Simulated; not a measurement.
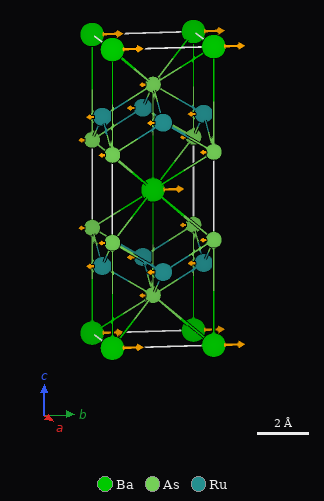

The lowest optical mode of crystalline BaAs$_{2}$Ru$_{2}$, space group I4/mmm (No. 139), at the zone centre. The orange arrows are the displacements of the atoms (eigenvector over the root of the mass), of arbitrary overall length and sign. The picture is a ball-and-stick view of the conventional cell (2 times the calculation's cell), seen slightly off an axis. Lengths and directions refer to the drawn axes.

All numbers below come from DFT LDA, scalar-relativistic, plane waves, PAW.

Input
```yaml
crystal:
  lattice:
    - [-2.0528853471, 2.0528853471, 5.9937321789]
    - [2.0528853471, -2.0528853471, 5.9937321789]
    - [2.0528853471, 2.0528853471, -5.9937321789]
  atoms:
    - { symbol: Ba, position: [0.0, 0.0, 0.0] }
    - { symbol: As, position: [0.6471781941, 0.6471781941, 0.0] }
    - { symbol: As, position: [0.3528218059, 0.3528218059, 0.0] }
    - { symbol: Ru, position: [0.75, 0.25, 0.5] }
    - { symbol: Ru, position: [0.25, 0.75, 0.5] }
basis:
  ecutwfc: 420
kpoints:
  mp_grid: { grid: [12, 12, 12] }
hamiltonian:
  xc: lda
scf:
  occupations: { method: fermi_dirac, width: 0.15 }
output:
  eigenvalues: true
phonons:
  method: dfpt
  eigenvectors: true
```

Command:
```bash
dft run input.yaml --threads 2 --pin off --max-ram 6144MiB --backend cpu --events-out ev --progress --plain --runs-dir out
```

The frequencies depend somewhat on the k-mesh and the smearing.

**Is the structure stable against all modes at this point?**

Yes: this softest mode has a real frequency, and so have all others here. That speaks for this wave vector alone: the rest of the zone wasn't checked in this run. This is the E_u mode (doubly degenerate; one member of the set is drawn) at 84 cm⁻¹, the lowest optical level, infrared-active by symmetry. The Ba sublattice moves against the Ru and As sublattices, along b; the kinetic energy is shared as Ba 72 %, Ru 18 %, As 10 %. The crystal is a metal, so free carriers screen the infrared response.

Timing: the LDA phonon run behind this took 15 min of wall time on 2 threads of Arm Neoverse V1, with a peak memory of 3.9 GiB. The host was shared, so the time is rough. The program was a development build.
